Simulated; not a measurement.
## GaSb: an electron-density study

Space group P6_3mc. This isn't the usual form at ambient conditions. The cell comes from a database of computed structures, not from a measurement.

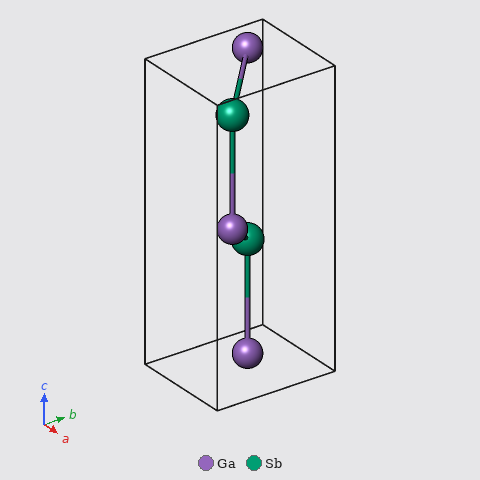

The conventional cell.

Input

```
crystal:
  lattice:
    - [4.3205190237, 0.0, 0.0]
    - [-2.1602595118, 3.741679232, 0.0]
    - [0.0, 0.0, 7.13296547]
  atoms:
    - { symbol: Ga, position: [0.66666667, 0.33333333, 0.50068308] }
    - { symbol: Ga, position: [0.33333333, 0.66666667, 0.00068308] }
    - { symbol: Sb, position: [0.66666667, 0.33333333, 0.87421692] }
    - { symbol: Sb, position: [0.33333333, 0.66666667, 0.37421692] }
basis:
  ecutwfc: 500
  fft_grid_basis: typed
kpoints:
  mp_grid: { grid: [9, 9, 6] }
hamiltonian:
  xc: r2scan
  pseudopotentials: { kind: paw }
scf:
  occupations: { method: gaussian, width: 0.05 }
output:
  forces: true
  stress: true
  eigenvalues: true
  bader: true
  write_density: true
  volumetric_format: npy
  elf: true
```

Run with:

```sh
dft run input.yaml --threads 2 --pin off --max-ram 4096MiB --backend cpu --events-out ev --progress --plain --runs-dir out
```

The picture shows the conventional cell (a = 4.32 Å, b = 4.32 Å, c = 7.13 Å, α = 90.00°, β = 90.00°, γ = 120.00°).

Level of theory: DFT r2SCAN, scalar-relativistic, plane waves, PAW.

Core electrons are frozen (PAW), so the maps are meaningful between the atoms, not at the nuclei.

## 1. Bonding charge

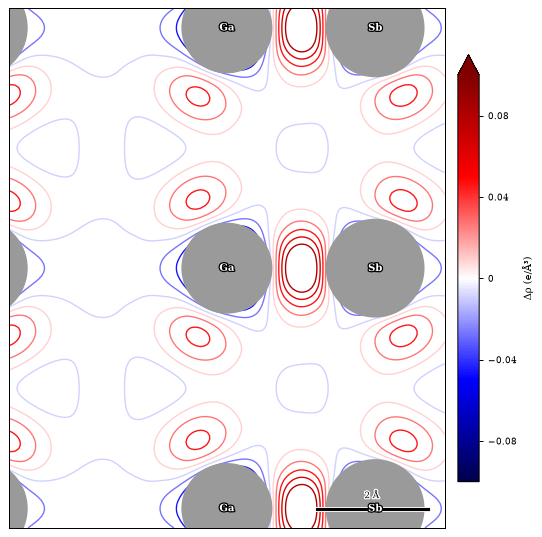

Density of the crystal less the sum of free-atom densities: a map on the (11̄0) plane of the conventional cell, with grey discs over the atomic cores. Cores are masked to 0.8 Å (Ga) and 0.9 Å (Sb).

Describe the bonding charge.

Ga–Sb (2.65 Å): Δρ is +0.12 e/Å³ at the midpoint, where it peaks: covalent bond charge.
Over the whole cell, outside the masked cores, the largest gain, 0.12 e/Å³, lies 1.3 Å from a gallium nucleus and 1.4 Å from an antimony one, and the largest loss lies at the edge of the masked core of Ga.
The rearranged charge, half the integral of |Δρ|, is about 0.26 e an atom.
Bader charges: Ga +0.38 and Sb −0.38 e.

## 2. One group of states

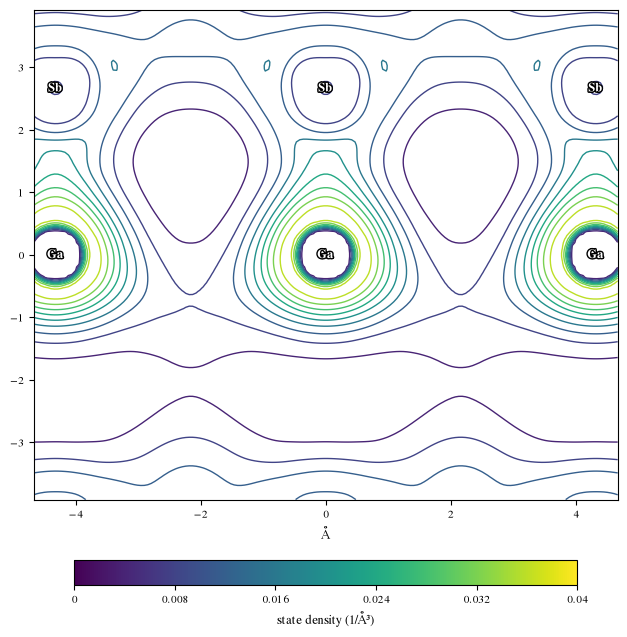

*Density of the Kohn–Sham states from −7.1 to −4.7 eV about the valence-band maximum (the lower third of the upper valence band), scaled to one electron a cell: a map on the (010) plane of the conventional cell.*

What is the character of these states?

Löwdin projections on the PAW files' atomic orbitals give Ga 4s (45 %), Sb 5p (40 %) and Ga 4p (10 %).
In space (atomic cells sized by Bader volumes) the density divides as Sb about 50 % and Ga about 50 %.

## 3. Change of volume

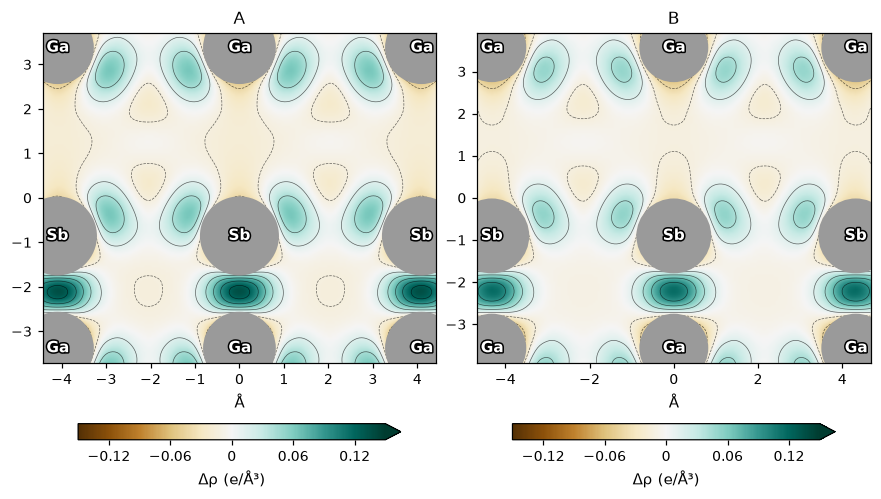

GaSb: deformation density on the (100) plane of the conventional cell at two volumes, with the same fractional coordinates and one colour scale. Grey discs cover the cores.

How do the two volumes compare, and how does the bonding charge respond?

B is the larger cell: A has 85 % of the volume of B.
- From B to A, Ga–Sb goes from 2.65 to 2.51 Å, and Δρ at its midpoint from +0.12 to +0.14 e/Å³.
- The pressure is 0 GPa in B and 13 GPa in A.
- Bader charges in B: Ga +0.38 and Sb −0.38 e; in A: Ga +0.35 and Sb −0.35 e.
- The rearranged charge is 0.26 e an atom in B and 0.27 e in A.

## 4. Moving an atom

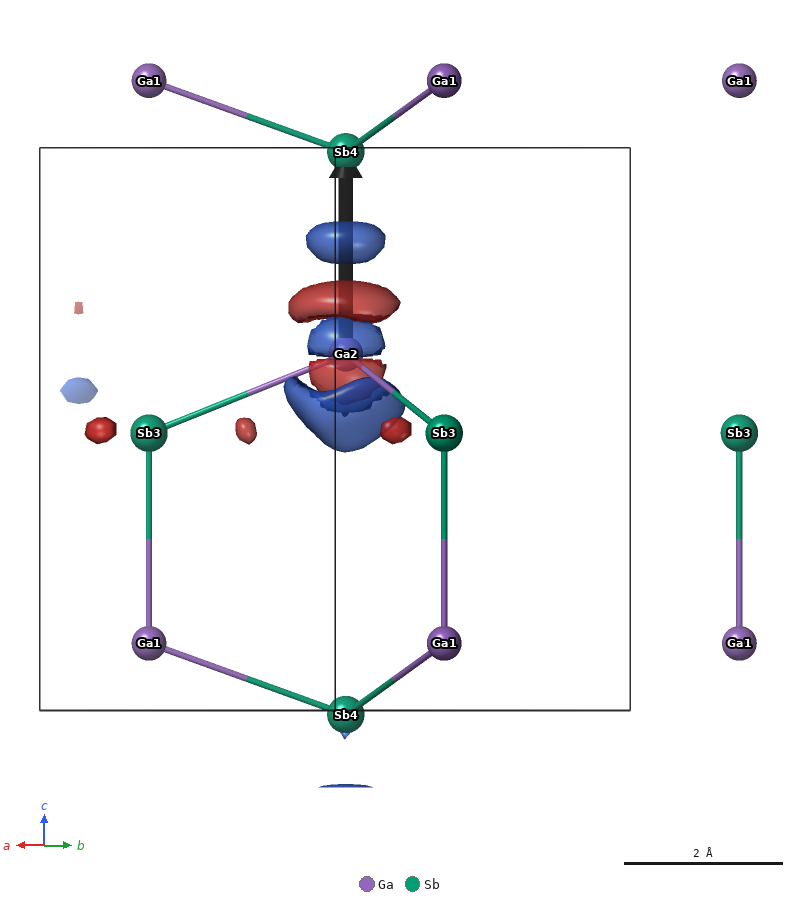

Ga2 was moved by 0.10 Å along [0 0 1] in the axes of the cell drawn (arrow, not to scale). Change of the density less the rigid motion of the neutral atom's own density: blue surfaces at +0.008 and red ones at −0.008 e/Å³, in the cell of the calculation (origin moved) seen along [110].

Describe the electronic response.

About 0.08 e is rearranged in the cell. Outside the cores the largest gain, 0.015 e/Å³, lies 1.2 Å from an antimony nucleus and 1.4 Å from a gallium one, and the largest loss lies at the edge of the masked core of Ga.

How much does the computed force on the atom change?

The force on it changes by 1.03 eV/Å along the move, against it: a stiffness of about 10 eV/Å² for this sublattice shift.

## 5. Putting it together

Charge passes from Ga (Pauling electronegativity 1.81) to Sb (2.05), the direction that the scale predicts. The two pressures give a mean stiffness −ΔP/Δln V of about 78 GPa over this range, with the atoms held at their fractional positions.

Run times: 72 s (base cell), 38 s (state densities), 69 s (scaled cell) and 74 s (moved atom), on 2 threads of Arm Neoverse N1, on a shared host.
